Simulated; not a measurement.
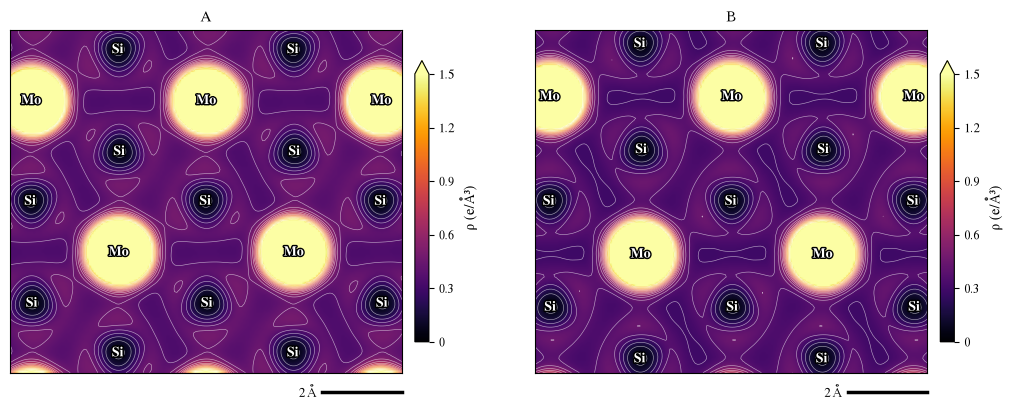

Si2Mo. The valence pseudo-density of two cells that differ in size, on the (001) plane of each (indices in the axes of the calculation cell), at one length scale and on one colour scale: B has 13.3 Å³ an atom and A 11.9.

Level of theory: DFT PBE, scalar-relativistic, plane waves, PAW.

The larger cell:

```
Si Mo
1.0
     4.58547    0.00000    0.00000
    -2.29274    3.97113    0.00000
     0.00000    0.00000    6.57976
Si Mo
6 3
Direct
  0.16394 0.83606 0.83333
  0.32789 0.16394 0.16667
  0.83606 0.67211 0.50000
  0.83606 0.16394 0.83333
  0.67211 0.83606 0.16667
  0.16394 0.32789 0.50000
  0.50000 0.00000 0.50000
  0.00000 0.50000 0.16667
  0.50000 0.50000 0.83333
```

The smaller cell: a = 4.411 Å, b = 4.411 Å, c = 6.361 Å, α = 90.00°, β = 90.00°, γ = 120.00°.

> What changes from the larger cell to the smaller?

From the larger cell to the smaller, one Si–Si contact goes from 2.60 to 2.50 Å, and the density at its midpoint from 0.34 to 0.4 e/Å³; Si–Mo goes from 2.64 to 2.54 Å, and the density at its midpoint from 0.39 to 0.46 e/Å³; the pressure goes from 3.5 to 35 GPa.

Wall time of the runs with 9 atoms in the input: PBE relaxation, 38 s; PBE fixed-volume relaxation, 59 s. They ran on 2 threads of Arm Neoverse V2. This isn't a like-for-like benchmark. The hosts were shared with other jobs. The program was a development build.
